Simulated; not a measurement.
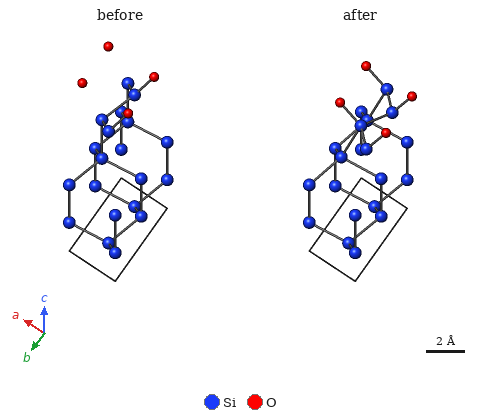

The structure of a slab of composition Si6O (cut from the Fd-3m phase) before (left) and after (right) a constrained relaxation, at one scale.

Style: ball-and-stick. Shown: the 1 × 2 repeat of the cell, outlined in the plane, without the vacuum, from a free direction.

Case: O put at a bridge Si-Si site. The slab is the (1 1 1) face of Si with O on it. 3 atoms are held fixed.

Theory: DFT PBEsol, scalar-relativistic, plane waves, PAW.

Input
```yaml
crystal:
  lattice:
    - [3.8417168278, 0.0, 0.0]
    - [-1.9208584139, 3.327024367, 0.0]
    - [0.0, 0.0, 26.0576844733]
  atoms:
    - { symbol: Si, position: [0.3333333333, 0.6666666667, 0.3261993601] }
    - { symbol: Si, position: [0.0, 0.0, 0.3562936366] }
    - { symbol: Si, position: [0.0, 0.0, 0.4465764664] }
    - { symbol: Si, position: [0.6666666667, 0.3333333333, 0.4759187077] }
    - { symbol: Si, position: [0.6666666667, 0.3333333333, 0.5684832977] }
    - { symbol: Si, position: [0.3333333333, 0.6666666667, 0.5943515468] }
    - { symbol: O, position: [0.0, 0.5, 0.6473109723], spin: 2.0 }
basis:
  ecutwfc: 420
kpoints:
  mp_grid: { grid: [9, 9, 1] }
hamiltonian:
  xc: pbesol
scf:
  occupations: { method: gaussian, width: 0.05 }
output:
  forces: true
  eigenvalues: true
  populations: true
  write_density: true
  write_potential: true
  elf: true
  volumetric_format: npy
magnetization:
  spin_polarized: true
relax:
  adjacent_minimum: "off"
  f_tol: 0.03
  max_steps: 70
  constraints: [{ sites: [0, 1, 2] }]
efield:
  axis: 3
  dipole_correction: true
  ramp_width: 0.04
```

Launched with:
```bash
dft run input.yaml --threads 1 --pin off --max-ram 2560MiB --backend cpu --events-out ev --progress --plain --runs-dir out
```

Q: Describe what moved and what it gained.

A: The largest move is that of O7, 1.41 Å at 45° to the normal (−c side). Largest moves by element: O 1.41 Å, Si 1.33 Å. The cell stays as it was. Near-neighbour distances that change, for instance: Si4–Si6 3.800 → 2.433 Å, Si5–O7 2.334 → 1.670 Å, Si5–Si6 2.318 → 2.183 Å, Si6–O7 1.770 → 1.686 Å. New near contacts form: Si5–O7 (2.33 → 1.67 Å). Bond angles that change, for instance: Si4–Si5–Si6 106.9° → 61.3°, Si3–Si4–Si5 109.0° → 83.9°, Si5–Si6–O7 121.8° → 106.6°. After 12 geometry steps the energy has fallen by 1.119 eV per cell of the calculation. Largest force component left free by the constraints: 3.7 eV/Å at the start, 0.0087 eV/Å at the end. The program noted that the starting moments weren't kept. Cost: 9 min on 1 thread of Intel(R) Xeon(R) 6975P-C (Granite Rapids), on a shared host, peak memory 0.87 GiB.

Limits of the set-up: the periodic images lie only 3.8 Å apart, so the values are limited by the cell's size.
